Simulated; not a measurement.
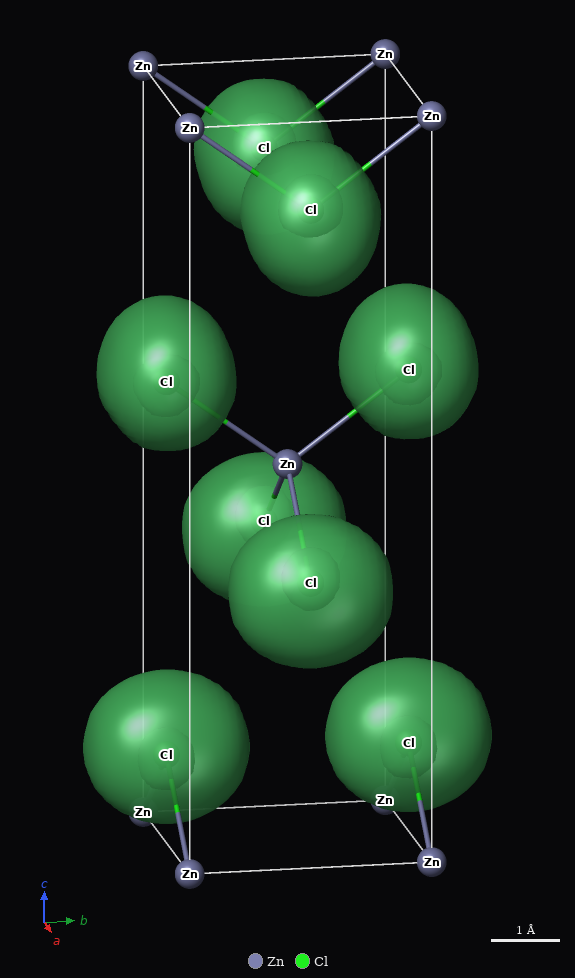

Figure 1: ZnCl₂. Isosurface of the ELF at 0.75 (green), seen slightly off an axis. Only the valence region is drawn (cores and ρ < 0.01 e/Å³ removed). Sticks mark near contacts.

Space group P4₂/nmc; a structure from a database of computed crystals, not necessarily the ambient phase; started from the database structure prototype, which need not be the ambient phase.

The calculation used DFT, PBEsol, plane waves, PAW.

Identify the bonds, lone pairs and shells in this picture.

At this value the surface marks out four regions wrapped around Cl (the valence shell of each), counted in one cell of 6 atoms. Regions shared between cells count once. Profiles from the grid: Zn–Cl (2.27 Å): the ELF peaks at about 0.85 in the valence shell of Cl, 0.8 Å from its nucleus, and is about 0.45 at the midpoint.

Does the calculation make it a metal, or give it a gap?

It is gapped, with a Kohn–Sham gap of 3.9 eV on the k-point mesh (the band edges may lie off the mesh, which would make the gap smaller).

Cost: the PBEsol relaxation behind this (6 atoms in its input) took 12 s of wall time on 2 threads of AMD EPYC 7R13 (Zen 3), with a peak memory of 0.6 GiB. Command: `dft run input.yaml --threads 2 --pin off --max-ram 18432MiB --backend cpu --events-out ev --progress --plain --runs-dir out`. The host was shared, and the program was a development build.
